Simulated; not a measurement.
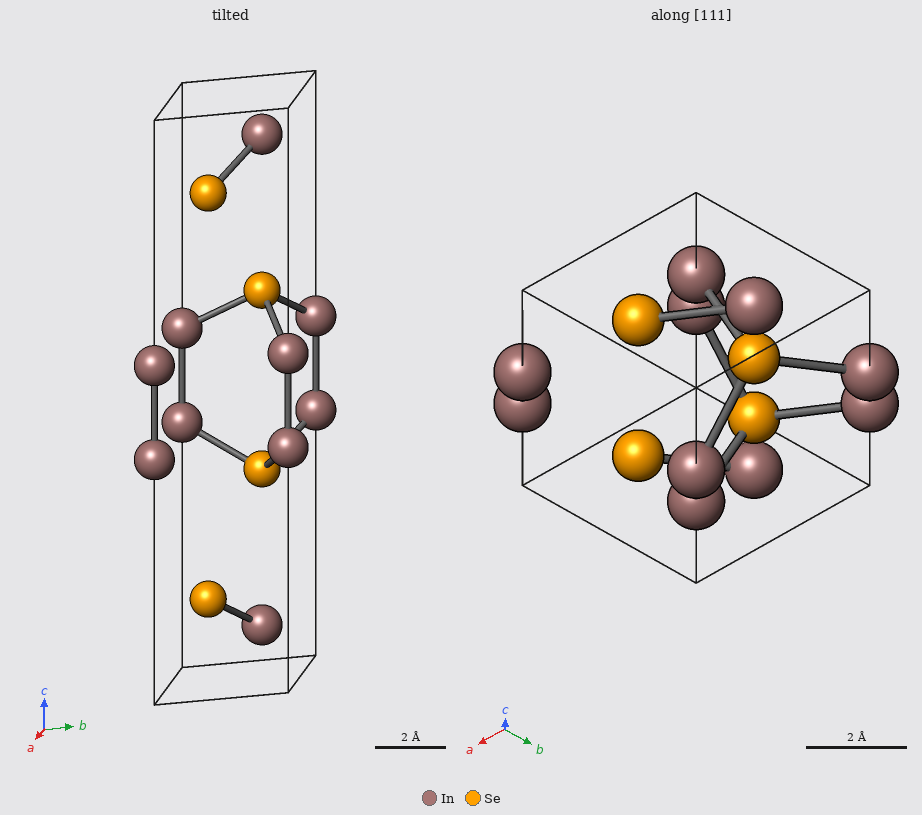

Ball-and-stick representation of a periodic structure, projected slightly off an axis and along [111]. The conventional unit cell is drawn as a box. Cell: a = 4.043 Å, b = 4.043 Å, c = 17.394 Å, α = 90.00°, β = 90.00°, γ = 120.00°.

Write a short crystallographic description.

The structure is one of InSe. The symmetry is that of P-6m2 (No. 187), on a primitive hexagonal lattice. Atoms per cell: 8 (4 In, 4 Se). Each In atom has three Se and one In in a distorted tetrahedral arrangement (about 2.7 Å to Se, 2.8 Å to In) around it. About every Se there are three In in a trigonal pyramidal arrangement at about 2.7 Å. The contacts within bonding distance build InSe layers parallel to (001).

Provenance: a structure listed in the Materials Project. It is drawn as it came out of a relaxation with DFT r2SCAN, scalar-relativistic, plane waves, PAW.

Timing: a run of the r2SCAN cell relaxation behind this (8 atoms in its input) took 6.6 min (wall time) on 2 threads of Arm Neoverse V2, with a peak memory of 1.3 GiB. The host was shared, and the program was a development build.
